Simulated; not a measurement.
Consider Ga16CN15 (cell with a defect).

The calculation's input:

```
crystal:
  lattice:
    - [4.5484769843, 4.5484769843, -4.5484769843]
    - [-4.5484769843, -4.5484769843, -4.5484769843]
    - [-4.5484769843, 4.5484769843, 4.5484769843]
  atoms:
    - { symbol: Ga, position: [0.25, 0.0, 0.75], spin: 0.2 }
    - { symbol: Ga, position: [0.5, 0.75, 0.75] }
    - { symbol: Ga, position: [0.75, 0.5, 0.75] }
    - { symbol: Ga, position: [0.75, 0.0, 0.25] }
    - { symbol: Ga, position: [0.0, 1.0, 0.0], spin: 0.2 }
    - { symbol: Ga, position: [0.25, 0.75, 0.0], spin: 0.2 }
    - { symbol: Ga, position: [0.5, 0.5, 0.0] }
    - { symbol: Ga, position: [0.75, 0.25, 0.0] }
    - { symbol: Ga, position: [0.0, 0.25, 0.75] }
    - { symbol: Ga, position: [0.5, 0.0, 0.5] }
    - { symbol: Ga, position: [0.75, 0.75, 0.5] }
    - { symbol: Ga, position: [0.0, 0.75, 0.25] }
    - { symbol: Ga, position: [0.25, 0.5, 0.25] }
    - { symbol: Ga, position: [0.5, 0.25, 0.25], spin: 0.2 }
    - { symbol: Ga, position: [0.0, 0.5, 0.5] }
    - { symbol: Ga, position: [0.25, 0.25, 0.5] }
    - { symbol: C, position: [0.25, 0.0, 0.0], spin: 0.2 }
    - { symbol: "N", position: [0.5, 0.75, 0.0] }
    - { symbol: "N", position: [0.75, 0.5, 0.0] }
    - { symbol: "N", position: [0.75, 0.0, 0.5] }
    - { symbol: "N", position: [0.0, 0.0, 0.25] }
    - { symbol: "N", position: [0.25, 0.75, 0.25] }
    - { symbol: "N", position: [0.5, 0.5, 0.25] }
    - { symbol: "N", position: [0.75, 0.25, 0.25] }
    - { symbol: "N", position: [0.0, 0.25, 0.0] }
    - { symbol: "N", position: [0.5, 0.0, 0.75] }
    - { symbol: "N", position: [0.75, 0.75, 0.75] }
    - { symbol: "N", position: [0.0, 0.75, 0.5] }
    - { symbol: "N", position: [0.25, 0.5, 0.5] }
    - { symbol: "N", position: [0.5, 0.25, 0.5] }
    - { symbol: "N", position: [0.0, 0.5, 0.75] }
    - { symbol: "N", position: [0.25, 0.25, 0.75] }
  host:
    lattice:
      - [0.0, 2.2742384922, 2.2742384922]
      - [2.2742384922, 0.0, 2.2742384922]
      - [2.2742384922, 2.2742384922, 0.0]
    atoms:
      - { symbol: Ga, position: [0.0, 0.0, 0.0] }
      - { symbol: "N", position: [0.75, 0.75, 0.75] }
basis:
  ecutwfc: 420
  xc_grid: 2
kpoints:
  mp_grid: { grid: [2, 2, 2], shift: [0.0, 0.0, 0.0] }
hamiltonian:
  xc: pbe
scf:
  occupations: { method: gaussian, width: 0.01 }
output:
  forces: true
  stress: false
  eigenvalues: true
  populations: true
  charged_corrections:
    defect_position: [0.25, 0.0, 0.0]
    epsilon: [[10.9988, 0.0, 0.0], [0.0, 10.9988, 0.0], [0.0, 0.0, 10.9988]]
  write_density: true
  write_potential: true
  elf: true
  volumetric_format: npy
magnetization:
  spin_polarized: true
relax:
  adjacent_minimum: "off"
  f_tol: 0.025
  max_steps: 45
```

Launched as:

```sh
dft run input.yaml --threads 4 --pin off --max-ram 8192MiB --backend cpu --events-out ev --progress --plain --runs-dir out
```

The fields are those of the relaxed geometry.

Spin-polarised.

All numbers below come from DFT PBE, scalar-relativistic, plane waves, PAW.

### What can the converged valence pseudo-density and electron localisation function tell about the bonding?

Ga–N (1.98 Å): ρ is about 0.71 e/Å³ halfway; the ELF peaks at about 0.85 in the valence shell of N, 0.7 Å from its nucleus, and is about 0.45 at the midpoint.
Ga–C (1.97 Å): ρ at the midpoint is about 0.78 e/Å³; the ELF peaks at about 0.85 in the valence shell of C, 0.7 Å from its nucleus, and is about 0.60 at the midpoint.

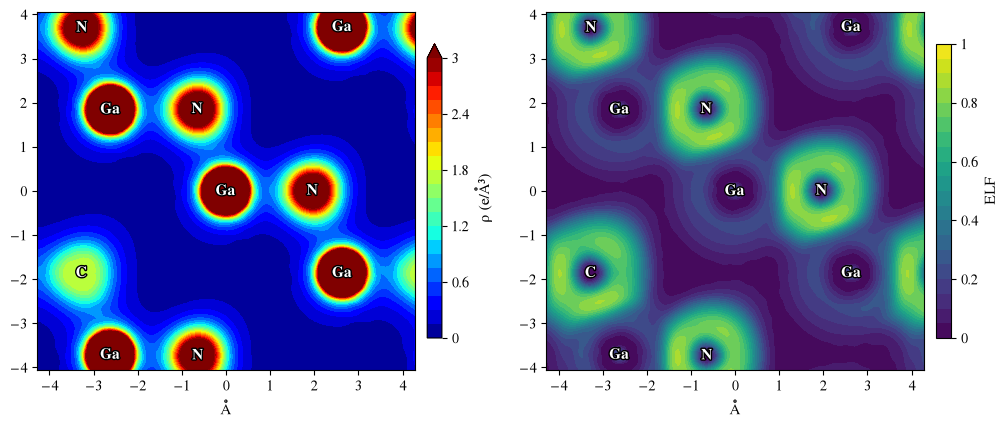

Computed valence pseudo-density and electron localisation function on the (100) plane of the calculation cell, in this order. 

Time and hardware: the PBE relaxation behind this (32 atoms in its input) took 56 s on 4 threads of Arm Neoverse N1, with a peak memory of 1.5 GiB. The machine was shared with other jobs. The program was a development build.
